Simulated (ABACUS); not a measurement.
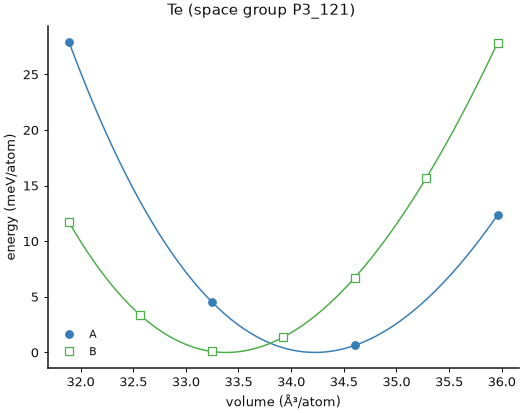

The figure shows the energy against volume, with one curve for each functional, for Te (space group P3_121). The labels are replaced by letters. In alphabetical order the cases are: PBEsol; r2SCAN.

How it was computed, with ABACUS 3.10.1: DFT in plane waves or numerical atomic orbitals with pseudopotentials, no spin polarisation; energies at scaled volumes of the given cell, shape and fractions fixed, counted from the fit's minimum, third-order Birch-Murnaghan fit. All runs: no spin polarisation.

- occupations: Fermi–Dirac
- smearing width: 0.05 eV

Question: Which letter stands for which functional?

Answer: A: r2SCAN; B: PBEsol.

Keep in mind: the atomic fractions, and in a volume scan the shape, are frozen while scaling, which makes layered, chain and framework solids too stiff.

Cost: 13 timed runs behind this (inputs of 3 atoms) needed 16 s to 4.2 min of wall time each (median 21 s), on 4 MPI ranks of AMD EPYC 7R43 (Zen 3) or AMD EPYC 9R45 (Zen 5). The hosts were shared with other jobs.
